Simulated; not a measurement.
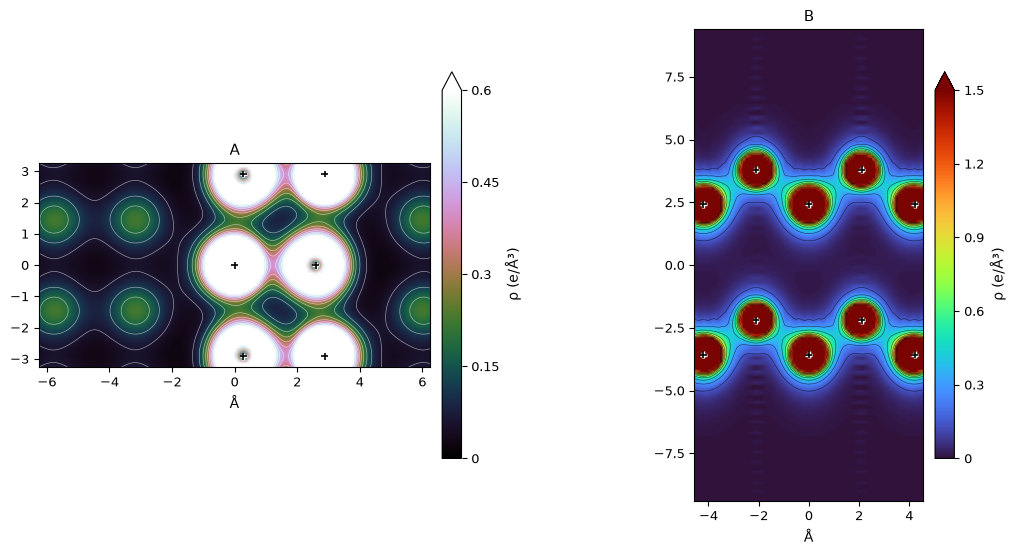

The valence electron density of 2 systems, each on a plane through atoms (crosses mark nuclei in the plane).

All numbers below come from DFT PBE, scalar-relativistic, plane waves, PAW.

System 1: SnS, the (101) plane of the conventional cell. Space group Cmcm.

```yaml
crystal:
  lattice:
    - [4.11816, 0.00000, 0.00000]
    - [0.00000, 11.81965, 0.00000]
    - [0.00000, 0.00000, 4.11907]
  atoms:
    - { symbol: Sn, position: [0.00000, 0.12831, 0.25000] }
    - { symbol: Sn, position: [0.50000, 0.62831, 0.25000] }
    - { symbol: Sn, position: [0.00000, 0.87169, 0.75000] }
    - { symbol: Sn, position: [0.50000, 0.37169, 0.75000] }
    - { symbol: S, position: [0.00000, 0.34829, 0.25000] }
    - { symbol: S, position: [0.50000, 0.84829, 0.25000] }
    - { symbol: S, position: [0.00000, 0.65171, 0.75000] }
    - { symbol: S, position: [0.50000, 0.15171, 0.75000] }
```

System 2: InGaAs₂ (slab), the (100) plane of the calculation cell, a cut from vacuum to vacuum. Not relaxed (largest force component 0.5 eV/Å).

```yaml
crystal:
  lattice:
    - [4.20908, 0.00000, 0.00000]
    - [0.00000, 4.20908, 0.00000]
    - [0.00000, 0.00000, 25.38392]
  atoms:
    - { symbol: In, position: [0.00000, 0.00000, 0.29546] }
    - { symbol: As, position: [0.50000, 0.00000, 0.35911] }
    - { symbol: Ga, position: [0.50000, 0.50000, 0.41364] }
    - { symbol: As, position: [0.00000, 0.50000, 0.46818] }
    - { symbol: In, position: [0.00000, 0.00000, 0.53182] }
    - { symbol: As, position: [0.50000, 0.00000, 0.59547] }
    - { symbol: Ga, position: [0.50000, 0.50000, 0.65000] }
    - { symbol: As, position: [0.00000, 0.50000, 0.70454] }
```

> Match each panel to its system.

Panel A is system 1, SnS: the plane holds Sn and S. Sn–S (2.60 Å): ρ is about 0.42 e/Å³ halfway. Panel B is system 2, InGaAs₂: the plane holds As and Ga. Ga–As (2.52 Å): ρ is about 0.43 e/Å³ halfway.

Run times: of two timed runs behind this (PBE single point; inputs of 4 to 8 atoms), the shorter took 18 s of wall time and the longer 2.1 min, on 1 to 4 threads of Arm Neoverse V2 or Intel Xeon Platinum 8259CL (Skylake/Cascade Lake). Launch command of the longer: `dft run input.yaml --threads 1 --pin off --max-ram 2560MiB --backend cpu --events-out ev --progress --plain --runs-dir out`. The hosts were shared, and the program was a development build.
